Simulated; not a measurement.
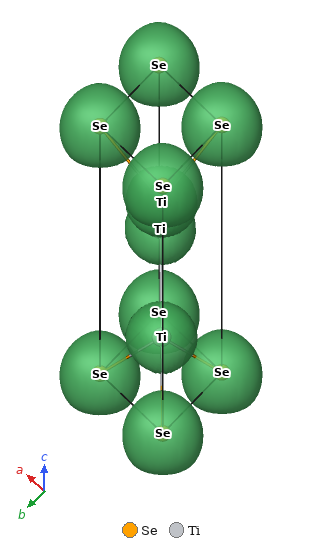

Ti3Se. Isosurface of the valence pseudo-density at 0.5 e/Å³ (green), seen at an oblique angle. Sticks mark near contacts.

Space group P-6m2; a cell that goes back to a database of computed crystals (as listed there, or changed since), not necessarily the ambient phase.

Theory: Kohn-Sham DFT of a periodic cell, HSE06, built-in PAW.

Core electrons are frozen (PAW), and the valence fields are smoothed inside the atomic spheres.

Question: Which contacts does the surface bridge?

Answer: At this value the density breaks into separate islands; it holds about 75 % of the electrons treated as valence (semicore included). It bridges none of the near contacts. It is pinched off along the sampled Ti–Se (2.55 Å) and Ti–Ti (2.83 Å) contacts. On the grid the lowest density along these lines, outside the cores, is 0.35 e/Å³ (Ti–Se, 2.55 Å) and 0.2 e/Å³ (Ti–Ti, 2.83 Å).

Question: Does the calculation make it a metal, or give it a gap?

Answer: It has no gap at the Fermi level in this calculation; for some compounds with open d or f shells that is a failure of the functional, or of the magnetic order tried, and not a property.

Run time: the HSE06 cell relaxation behind this (4 atoms in its input) took 81 s (wall time) on one NVIDIA H100 GPU, with 2 threads of AMD EPYC 7R13 (Zen 3). The host was shared, and the program was a development build.
